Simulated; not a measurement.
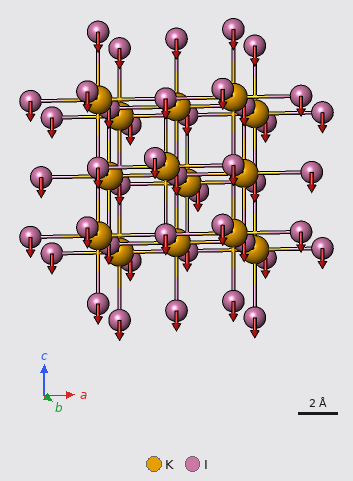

A scan of solid KI (Fm-3m): the whole I sublattice is shifted rigidly, towards the nearest copy of atom 1 (K) at 3.525 Å, all else fixed. The picture shows the reference cell. The red arrows give the direction of positive displacement. The picture is a ball-and-stick view of the conventional cell (4 times the calculation's cell), seen along the b axis, with a slight tilt. Lengths and directions refer to the drawn axes.

All numbers below come from DFT PBE, scalar-relativistic, plane waves, PAW. Set-up: plane-wave cutoff 420 eV; k-point mesh 6 × 6 × 6; occupations gaussian; smearing width 0.05 eV; no spin polarisation. Energies (free energies at the smearing named) are counted from the cell as listed in its source, which wasn't relaxed.

The input:
```yaml
crystal:
  lattice:
    - [0.0, 3.52455, 3.52455]
    - [3.52455, 0.0, 3.52455]
    - [3.52455, 3.52455, 0.0]
  atoms:
    - { symbol: K, position: [0.0, 0.0, 0.0] }
    - { symbol: I, position: [0.5, 0.5, 0.5] }
basis:
  ecutwfc: 420
kpoints:
  mp_grid: { grid: [6, 6, 6] }
hamiltonian:
  xc: pbe
scf:
  occupations: { method: gaussian, width: 0.05 }
output:
  forces: true
  stress: true
  eigenvalues: true
```

Command:
```bash
dft run input.yaml --threads 1 --pin off --max-ram 1228MiB --backend cpu --events-out ev --progress --plain --runs-dir out
```

> Predict the energy profile (the displacement: −0.200, −0.150, −0.100, −0.050, 0.000, 0.025, 0.050, 0.075, 0.100, 0.125, 0.150, 0.175, 0.200 Å).

| displacement (Å) | energy change (meV/cell) |
| --- | --- |
| −0.200 | 23.5 |
| −0.150 | 12.9 |
| −0.100 | 5.7 |
| −0.050 | 1.4 |
| 0.000 | 0.0 |
| 0.025 | 0.3 |
| 0.050 | 1.4 |
| 0.075 | 3.2 |
| 0.100 | 5.7 |
| 0.125 | 8.9 |
| 0.150 | 12.9 |
| 0.175 | 17.8 |
| 0.200 | 23.5 |

Points that are alike by symmetry were computed once.

Of the computed points the lowest is at the displacement 0.00 Å, 0.0 meV/cell. A fit over the points gives a curvature at zero of about 1.1 eV/Å² per cell. The well is symmetric. At the highest point the shortest interatomic distance is 3.33 Å, against 3.52 Å in the reference. The distortion takes the space group from Fm-3m to I4mm.

Time and hardware: 9 of the runs behind this (PBE single point; inputs of 2 atoms) took 1.8 to 4.9 s of wall time each (median 4.3 s), on one thread of Arm Neoverse V1 (where recorded). Some hosts were shared with other jobs. The program was a development build.
